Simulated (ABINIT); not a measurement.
**Positron calculation of Sr3SnO (part 1 of 2)**

- system: Sr3SnO (5 atoms in the cell)
- method: Kohn-Sham DFT of a periodic cell, LDA, JTH PAW LDA v2.0, no spin polarisation (ABINIT 10.8.3)

The structure derives from an entry of the Crystallography Open Database.

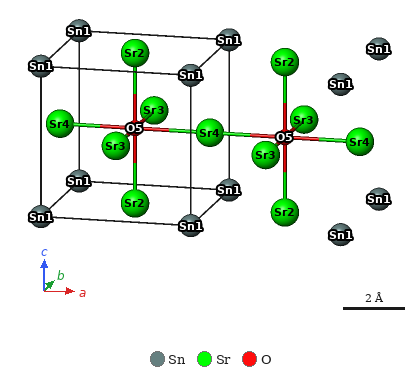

The structure (ball-and-stick view of the cell of the calculation, repeated 2 × 1 × 1, seen slightly off an axis; atoms are numbered from 1 in the order of the input).

The input
```
# Datasets
ndtset 2

# Pseudopotentials
pp_dirpath "./"
pseudos "Sn.LDA_PW-JTH.xml, Sr.LDA_PW-JTH.xml, O.LDA_PW-JTH.xml"

# Structure
acell 3*1.0 Angstrom
rprim
     5.1200000000     0.0000000000     0.0000000000
     0.0000000000     5.1200000000     0.0000000000
     0.0000000000     0.0000000000     5.1200000000
ntypat 3
znucl 50 38 8
natom 5
typat 1 2 2 2 3
xred
            0.0            0.0            0.0
            1/2            1/2            0.0
            1/2            0.0            1/2
            0.0            1/2            1/2
            1/2            1/2            1/2

# Plane-wave basis
ecut 517.016339 eV
pawecutdg 38.0

# Exchange and correlation
ixc 7

# SCF cycle
nstep 80

# Output
iomode 3
prteig 0
prtebands 0
prtwf 0

# Dataset 1: electrons
kptopt1 1
ngkpt1 4 4 4
nshiftk1 1
shiftk1 0.0 0.0 0.0
nband1 30
occopt1 3
tsmear1 0.00183747
tolvrs1 1.0e-10
prtden1 1

# Dataset 2: positron in the electrons' density
positron2 1
ixcpositron2 3
getden2 1
kptopt2 0
nkpt2 1
kpt2 0.0 0.0 0.0
nband2 1
occopt2 2
occ2 1.0
posocc2 1.0
toldfe2 1.0e-9
optforces2 0
optstress2 0
prtden2 0
```

Machine: 1 thread of Arm Neoverse N1, 98 GiB of memory available, shared host.

Command:
```bash
abinit run.abi > log 2>&1
```

Log
```
.Version 10.8.3 of ABINIT
 DATASET    1 : space group Pm -3 m (#221); Bravais cP (primitive cubic)
================================================================================
 Values of the parameters that define the memory need for DATASET  1.
     intxc =       0    ionmov =       0      iscf =      17    lmnmax =      18
     lnmax =       6     mgfft =      40  mpssoang =       3    mqgrid =    3001
     natom =       5  nloc_mem =       2    nspden =       1   nspinor =       1
    nsppol =       1      nsym =      48    n1xccc =       1    ntypat =       3
    occopt =       3   xclevel =       1
       mpw =        3603          nfft =       64000          nkpt =          10
 PAW method is used; the additional fine FFT grid is defined by:
   mgfftf=        54    nfftf =    157464
================================================================================
================================================================================

 DATASET    2 : space group Pm -3 m (#221); Bravais cP (primitive cubic)
================================================================================
 Values of the parameters that define the memory need for DATASET  2.
     intxc =       0    ionmov =       0      iscf =      17    lmnmax =      18
     lnmax =       6     mgfft =      40  mpssoang =       3    mqgrid =    3001
     natom =       5  nloc_mem =       2    nspden =       1   nspinor =       1
    nsppol =       1      nsym =      48    n1xccc =       1    ntypat =       3
    occopt =       2   xclevel =       1
       mpw =        1848          nfft =       64000          nkpt =           1
 PAW method is used; the additional fine FFT grid is defined by:
   mgfftf=        54    nfftf =    157464
================================================================================
================================================================================

--------------------------------------------------------------------------------
------------- Echo of variables that govern the present computation ------------
--------------------------------------------------------------------------------
 -outvars: echo values of preprocessed input variables --------
            acell      1.8897261259E+00  1.8897261259E+00  1.8897261259E+00 Bohr
              amu      1.18710000E+02  8.76200000E+01  1.59994000E+01
             ecut      1.90000000E+01 Hartree
           getden1          0
           getden2          1
              ixc           7
      ixcpositron1          1
      ixcpositron2          3
           jdtset        1    2
           kptopt1          1
           kptopt2          0
         kptrlatt        4    0    0      0    4    0      0    0    4
          kptrlen1     3.87015911E+01
          kptrlen2     3.00000000E+01
            natom           5
            nband1         30
            nband2          1
           ndtset           2
            ngfft          40      40      40
          ngfftdg          54      54      54
             nkpt1         10
             nkpt2          1
            nstep          80
             nsym          48
           ntypat           3
           occopt1          3
           occopt2          2
        optforces1          2
        optforces2          0
        optstress1          1
        optstress2          0
        pawecutdg      3.80000000E+01 Hartree
         positron1          0
         positron2          1
           prtden1          1
           prtden2          0
        prtebands           0
           prteig           0
            prtwf           0
            rprim      5.1200000000E+00  0.0000000000E+00  0.0000000000E+00
                       0.0000000000E+00  5.1200000000E+00  0.0000000000E+00
                       0.0000000000E+00  0.0000000000E+00  5.1200000000E+00
           shiftk1     0.00000000E+00  0.00000000E+00  0.00000000E+00
           shiftk2     5.00000000E-01  5.00000000E-01  5.00000000E-01
          spgroup         221
           toldfe1     0.00000000E+00 Hartree
           toldfe2     1.00000000E-09 Hartree
           tolvrs1     1.00000000E-10
           tolvrs2     0.00000000E+00
           tsmear1     1.83747000E-03 Hartree
           tsmear2     1.00000000E-02 Hartree
            typat      1  2  2  2  3
           useylm           1
           xangst      0.0000000000E+00  0.0000000000E+00  0.0000000000E+00
                       2.5600000000E+00  2.5600000000E+00  0.0000000000E+00
                       2.5600000000E+00  0.0000000000E+00  2.5600000000E+00
                       0.0000000000E+00  2.5600000000E+00  2.5600000000E+00
                       2.5600000000E+00  2.5600000000E+00  2.5600000000E+00
            xcart      0.0000000000E+00  0.0000000000E+00  0.0000000000E+00
                       4.8376988823E+00  4.8376988823E+00  0.0000000000E+00
                       4.8376988823E+00  0.0000000000E+00  4.8376988823E+00
                       0.0000000000E+00  4.8376988823E+00  4.8376988823E+00
                       4.8376988823E+00  4.8376988823E+00  4.8376988823E+00
             xred      0.0000000000E+00  0.0000000000E+00  0.0000000000E+00
                       5.0000000000E-01  5.0000000000E-01  0.0000000000E+00
                       5.0000000000E-01  0.0000000000E+00  5.0000000000E-01
                       0.0000000000E+00  5.0000000000E-01  5.0000000000E-01
                       5.0000000000E-01  5.0000000000E-01  5.0000000000E-01
            znucl       50.00000   38.00000    8.00000

================================================================================

 chkinp: Checking input parameters for consistency, jdtset=   1.

 chkinp: Checking input parameters for consistency, jdtset=   2.

================================================================================
== DATASET  1 ==================================================================

--- !DatasetInfo
iteration_state: {dtset: 1, }
dimensions: {natom: 5, nkpt: 10, mband: 30, nsppol: 1, nspinor: 1, nspden: 1, mpw: 3603, }
cutoff_energies: {ecut:  19.0, pawecutdg:  38.0, }
electrons: {nelect:   5.00000000E+01, charge:   0.00000000E+00, occopt:   3.00000000E+00, tsmear:   1.83747000E-03, }
meta: {optdriver: 0, ionmov: 0, optcell: 0, iscf: 17, paral_kgb: 0, }
...

 Exchange-correlation functional for the present dataset will be:
  LDA: Perdew-Wang 92 LSD fit to Ceperley-Alder data - ixc=7
  J.P.Perdew and Y.Wang, PRB 45, 13244 (1992)

 Real(R)+Recip(G) space primitive vectors, cartesian coordinates (Bohr,Bohr^-1):
 R(1)=  9.6753978  0.0000000  0.0000000  G(1)=  0.1033549  0.0000000  0.0000000
 R(2)=  0.0000000  9.6753978  0.0000000  G(2)=  0.0000000  0.1033549  0.0000000
 R(3)=  0.0000000  0.0000000  9.6753978  G(3)=  0.0000000  0.0000000  0.1033549
 Unit cell volume ucvol=  9.0574613E+02 bohr^3
 Angles (23,13,12)=  9.00000000E+01  9.00000000E+01  9.00000000E+01 degrees

 Coarse grid specifications (used for wave-functions):

 getcut: wavevector=  0.0000  0.0000  0.0000  ngfft=  40  40  40
         ecut(hartree)=     19.000   => boxcut(ratio)=   2.10693

 Fine grid specifications (used for densities):

 getcut: wavevector=  0.0000  0.0000  0.0000  ngfft=  54  54  54
         ecut(hartree)=     38.000   => boxcut(ratio)=   2.01126

--- Pseudopotential description ------------------------------------------------
- pspini: atom type   1  psp file is ./Sn.LDA_PW-JTH.xml
 Pseudopotential format is: paw10
 basis_size (lnmax)=  6 (lmn_size= 18), orbitals=   0   0   1   1   2   2
 Spheres core radius: rc_sph= 2.51086398
 Shapefunction is BESSEL type: shapef(r,l)=aa(1,l)*jl(q(1,l)*r)+aa(2,l)*jl(q(2,l)*r)
 Radius for shape functions =  1.40702157
 Compensation charge density is not taken into account in XC energy/potential

- pspini: atom type   2  psp file is ./Sr.LDA_PW-JTH.xml
 Pseudopotential format is: paw10
 basis_size (lnmax)=  6 (lmn_size= 18), orbitals=   0   0   1   1   2   2
 Spheres core radius: rc_sph= 2.20669967
 Shapefunction is SIN type: shapef(r)=[sin(pi*r/rshp)/(pi*r/rshp)]**2
 Radius for shape functions =  1.70850426
 Compensation charge density is not taken into account in XC energy/potential

- pspini: atom type   3  psp file is ./O.LDA_PW-JTH.xml
 Pseudopotential format is: paw10
 basis_size (lnmax)=  4 (lmn_size=  8), orbitals=   0   0   1   1
 Spheres core radius: rc_sph= 1.41465230
 Shapefunction is SIN type: shapef(r)=[sin(pi*r/rshp)/(pi*r/rshp)]**2
 Radius for shape functions =  1.20231231
 Compensation charge density is not taken into account in XC energy/potential

   4.98271510E+03                                ecore*ucvol(ha*bohr**3)
--------------------------------------------------------------------------------

================================================================================

--- !BeginCycle
iteration_state: {dtset: 1, }
solver: {iscf: 17, nstep: 80, nline: 4, wfoptalg: 10, }
tolerances: {tolvrs: 1.00E-10, }
...

     iter   Etot(hartree)      deltaE(h)  residm     nres2
 ETOT  1  -179.66023826240    -1.797E+02 1.675E-01 1.790E+01
 ETOT  2  -179.76475948588    -1.045E-01 2.914E-02 1.260E+01
 ETOT  3  -179.74072932558     2.403E-02 6.883E-03 1.123E+00
 ETOT  4  -179.73743651236     3.293E-03 4.686E-03 2.386E-01
 ETOT  5  -179.73688243163     5.541E-04 4.070E-03 1.384E-02
 ETOT  6  -179.73687612422     6.307E-06 3.267E-03 3.798E-03
 ETOT  7  -179.73686322155     1.290E-05 2.218E-03 3.376E-05
 ETOT  8  -179.73686341149    -1.899E-07 1.674E-03 1.927E-05
 ETOT  9  -179.73686336502     4.648E-08 1.978E-03 5.295E-06
 ETOT 10  -179.73686336446     5.572E-10 1.050E-03 2.748E-06
 ETOT 11  -179.73686335781     6.654E-09 1.101E-03 4.326E-08
 ETOT 12  -179.73686335837    -5.616E-10 4.810E-04 9.649E-08
 ETOT 13  -179.73686335823     1.393E-10 4.561E-04 1.220E-08
 ETOT 14  -179.73686335824    -7.844E-12 1.823E-04 1.015E-09
 ETOT 15  -179.73686335824    -4.320E-12 1.451E-04 8.552E-11

 At SCF step   15       nres2   =  8.55E-11 < tolvrs=  1.00E-10 =>converged.

 Cartesian components of stress tensor (hartree/bohr^3)
  sigma(1 1)=  1.03891502E-04  sigma(3 2)=  0.00000000E+00
  sigma(2 2)=  1.03891502E-04  sigma(3 1)=  0.00000000E+00
  sigma(3 3)=  1.03891502E-04  sigma(2 1)=  0.00000000E+00

--- !ResultsGS
iteration_state: {dtset: 1, }
comment   : Summary of ground state results
lattice_vectors:
- [  9.6753978,   0.0000000,   0.0000000, ]
- [  0.0000000,   9.6753978,   0.0000000, ]
- [  0.0000000,   0.0000000,   9.6753978, ]
lattice_lengths: [   9.67540,    9.67540,    9.67540, ]
lattice_angles: [ 90.000,  90.000,  90.000, ] # degrees, (23, 13, 12)
lattice_volume:   9.0574613E+02
convergence: {deltae: -4.320E-12, res2:  8.552E-11, residm:  1.451E-04, diffor: null, }
etotal    :  -1.79736863E+02
entropy   :   0.00000000E+00
fermie    :   2.24575053E-01
cartesian_stress_tensor: # hartree/bohr^3
- [  1.03891502E-04,   0.00000000E+00,   0.00000000E+00, ]
- [  0.00000000E+00,   1.03891502E-04,   0.00000000E+00, ]
- [  0.00000000E+00,   0.00000000E+00,   1.03891502E-04, ]
pressure_GPa:  -3.0566E+00
xred      :
- [  0.0000E+00,   0.0000E+00,   0.0000E+00, Sn]
- [  5.0000E-01,   5.0000E-01,   0.0000E+00, Sr]
- [  5.0000E-01,   0.0000E+00,   5.0000E-01, Sr]
- [  0.0000E+00,   5.0000E-01,   5.0000E-01, Sr]
- [  5.0000E-01,   5.0000E-01,   5.0000E-01,  O]
cartesian_forces: # hartree/bohr
- [ -0.00000000E+00,  -0.00000000E+00,  -0.00000000E+00, ]
- [ -0.00000000E+00,  -0.00000000E+00,  -0.00000000E+00, ]
- [ -0.00000000E+00,  -0.00000000E+00,  -0.00000000E+00, ]
- [ -0.00000000E+00,  -0.00000000E+00,  -0.00000000E+00, ]
- [ -0.00000000E+00,  -0.00000000E+00,  -0.00000000E+00, ]
force_length_stats: {min:   0.00000000E+00, max:   0.00000000E+00, mean:   0.00000000E+00, }
...

 Integrated electronic density in atomic spheres:
 ------------------------------------------------
 Atom  Sphere_radius  Integrated_density
    1        2.51086         11.99535329
    2        2.20670          7.30056646
    3        2.20670          7.30056646
    4        2.20670          7.30056646
    5        1.41465          4.51537727

================================================================================

 ----iterations are completed or convergence reached----

 Mean square residual over all n,k,spin=   87.208E-08; max=  14.506E-05
 reduced coordinates (array xred) for    5 atoms
       0.000000000000      0.000000000000      0.000000000000
       0.500000000000      0.500000000000      0.000000000000
       0.500000000000      0.000000000000      0.500000000000
       0.000000000000      0.500000000000      0.500000000000
       0.500000000000      0.500000000000      0.500000000000
 rms dE/dt=  0.0000E+00; max dE/dt=  0.0000E+00; dE/dt below (all hartree)
    1       0.000000000000      0.000000000000      0.000000000000
    2       0.000000000000      0.000000000000      0.000000000000
    3       0.000000000000      0.000000000000      0.000000000000
    4       0.000000000000      0.000000000000      0.000000000000
    5       0.000000000000      0.000000000000      0.000000000000

 cartesian coordinates (angstrom) at end:
    1      0.00000000000000     0.00000000000000     0.00000000000000
    2      2.56000000000000     2.56000000000000     0.00000000000000
    3      2.56000000000000     0.00000000000000     2.56000000000000
    4      0.00000000000000     2.56000000000000     2.56000000000000
    5      2.56000000000000     2.56000000000000     2.56000000000000

 cartesian forces (hartree/bohr) at end:
    1     -0.00000000000000    -0.00000000000000    -0.00000000000000
    2     -0.00000000000000    -0.00000000000000    -0.00000000000000
    3     -0.00000000000000    -0.00000000000000    -0.00000000000000
    4     -0.00000000000000    -0.00000000000000    -0.00000000000000
    5     -0.00000000000000    -0.00000000000000    -0.00000000000000
 frms,max,avg= 0.0000000E+00 0.0000000E+00   0.000E+00  0.000E+00  0.000E+00 h/b
```

The ABINIT run behind this (5 atoms in its input) took 90 s of wall time on one thread of Arm Neoverse N1. The machine was shared with other jobs.
